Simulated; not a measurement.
AlN

```xyz
36
Lattice="2.1840 0.0000 -2.1840 -2.1840 2.1840 0.0000 26.2084 26.2077 26.2077" Properties=species:S:1:pos:R:3 pbc="T T T"
Al   18.0180   18.0175   18.0175
Al    8.5537   10.7375    8.5535
Al    1.2737    1.2736   -0.9104
Al   24.5698   26.7533   24.5693
Al   17.2897   17.2895   15.1055
Al   10.0097    7.8257    5.6417
Al   20.2018   20.2014   18.0174
Al   12.9218   10.7376    8.5536
Al    1.2738    3.4577    1.2738
Al   24.5698   22.3854   20.2014
Al   12.9218   15.1055   12.9215
Al    5.6417    5.6417    3.4577
Al   20.2019   22.3855   20.2015
Al   12.9217   12.9214   10.7374
Al    5.6416    3.4576    1.2736
Al   24.5699   24.5695   22.3855
Al   17.2899   15.1056   12.9216
Al    5.6416    7.8256    5.6416
N    23.4780   21.2935   19.1095
N    11.8297   14.0134   11.8295
N     4.5496    4.5496    2.3656
N    19.1099   21.2934   19.1094
N    11.8298   11.8296    9.6456
N     4.5495    2.3655    0.1815
N    23.4778   23.4774   21.2934
N    16.1978   14.0136   11.8296
N     4.5498    6.7337    4.5497
N    27.8458   25.6613   23.4773
N    16.1977   18.3815   16.1975
N     8.9177    8.9177    6.7337
N    23.4779   25.6615   23.4775
N    16.1976   16.1974   14.0134
N     8.9176    6.7336    4.5496
N    19.1100   19.1096   16.9256
N     9.6457    9.6455    9.6455
N     0.1817    2.3657    0.1817
```

Space group R3m (the run itself found Cm); a cell that goes back to a database of computed crystals (as listed there, or changed since), not necessarily the ambient phase; not relaxed (largest force 0.8 eV/Å); computed pressure about −2 GPa in this cell.

The calculation used DFT r2SCAN, scalar-relativistic, plane waves, PAW.

The density is the valence pseudo-density of a PAW calculation; it isn't the true density close to the nuclei.

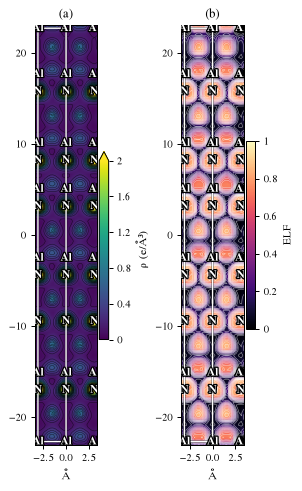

Figure 1. (a) valence electron density; (b) ELF on the (010) plane of the conventional cell.

> Read the bonding off the picture.

The plane passes through Al and N nuclei.
Atoms just off the plane (Al, 0.9 Å away and N, 0.9 Å away) can leave unmarked features too.
Al–N (1.89 Å): the density is about 0.69 e/Å³ at the midpoint; the ELF peaks at about 0.90 in the valence shell of N, 0.7 Å from its nucleus, and is about 0.85 at the midpoint.
Between the atoms the lowest density in this plane is 0.05 e/Å³.

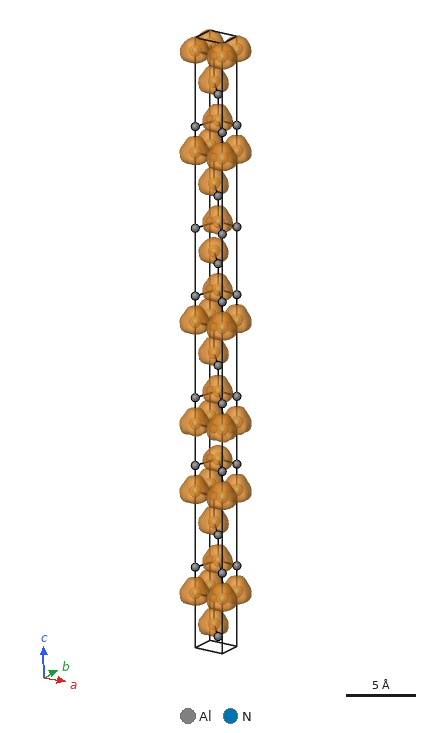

Figure 2. Isosurface of the ELF at 0.7 (orange), seen slightly off an axis. Only the valence region is drawn (cores and ρ < 0.01 e/Å³ removed). Sticks mark near contacts.

> Identify the bonds, lone pairs and shells in this picture.

At this value the surface marks out 18 regions on N in which the atom's valence shell and bonds are merged, counted in one cell of 36 atoms. Regions shared between cells count once.

> Does the calculation give a band gap?

It is gapped, with a Kohn–Sham gap of 4.0 eV on the k-point mesh, an upper bound to the gap of this method.

Timing: the r2SCAN single point behind this (12 atoms in its input) needed 19 s of wall time on 2 threads of Arm Neoverse V2, with a peak memory of 0.65 GiB. Launch command: `dft run input.yaml --threads 2 --pin off --max-ram 5120MiB --backend cpu --events-out ev --progress --plain --runs-dir out`. The host was shared with other jobs. The program was a development build.
